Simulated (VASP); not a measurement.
System: cubic antiperovskite-type Li$_{3}$OCl, space group Pm-3m, 5 atoms in the cell; cubic a = 3.908 Å. Starting point: PBEsol, VASP PAW PBE potentials, release 64 (Cl_GW, O_GW, Li_GW), no spin polarisation, no spin-orbit coupling, 4×4×4 k mesh, 500 eV cutoff, Gaussian smearing of 0.01 eV (VASP). Many-body step: G0W0 with GW iterations 1, cutoff of the response function 150 eV, frequency points 50 and empty bands 249.

In PBEsol the smallest gap over these k points is 4.61 eV, with direct gaps of 4.71 eV at M, 5.11 eV at Γ and 7.34 eV at X.

What does G0W0 give?

Answer. Over the k points that were corrected, the smallest gap goes from 4.61 eV in PBEsol (M to Γ) to 6.92 eV in G0W0 (M to Γ), a change of +2.31 eV (+50 %). Counted from the valence top, the lowest empty level moves by +2.37 eV at M, +2.31 eV at Γ and +2.42 eV at X; over the 10 points that were corrected the shifts run from +2.31 to +2.60 eV: a spread of 0.29 eV on a mean of 2.44 eV, so one scissor shift describes this level only roughly. At X two empty levels change order: the one that is lowest in PBEsol moves by +2.54 eV. The top filled level also moves against the valence top, by −0.10 eV at R. Down to 3.6 eV under the top, the filled levels drop by about 0.10 eV more for each eV of depth, so the valence band is stretched by about 10 %.

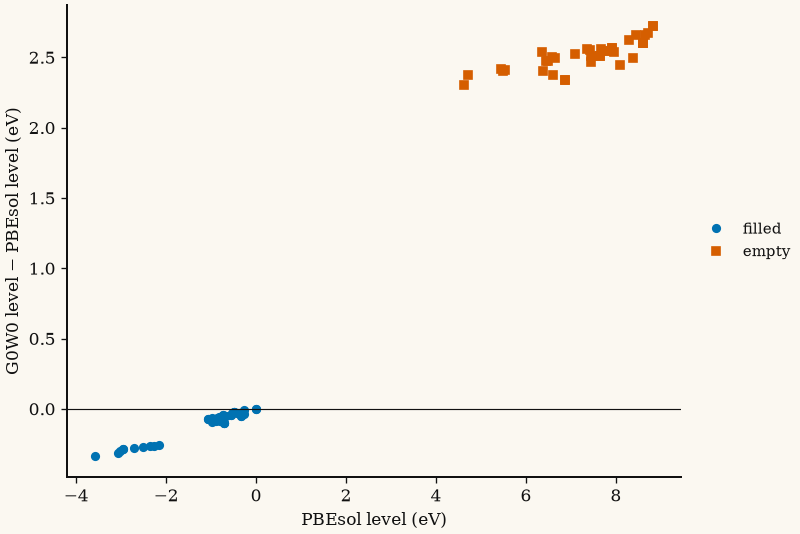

Change of each level from PBEsol to G0W0 against its PBEsol energy, both sets counted from their own valence top. Levels over 8 eV under the top or 5 eV above the conduction bottom aren't drawn.

```csv
k point,PBEsol direct gap (eV),G0W0 direct gap (eV)
M,4.71,7.08
Γ,5.11,7.43
X,7.34,9.86
```

Bands, screening cutoff and mesh are small and nothing is extrapolated, so the quasiparticle values aren't converged. The PAW data sets were made with another functional. The cell comes from a database of computed structures, and whether it is the stable form of this composition wasn't checked.

Run time: the VASP run behind this (5 atoms in its input) took 2 min of wall time on 4 MPI ranks of Intel Xeon Platinum 8488C (Sapphire Rapids). Launch command: `mpirun -np 4 vasp_std > vasp.out`. The host was shared with other jobs, which can slow a run.
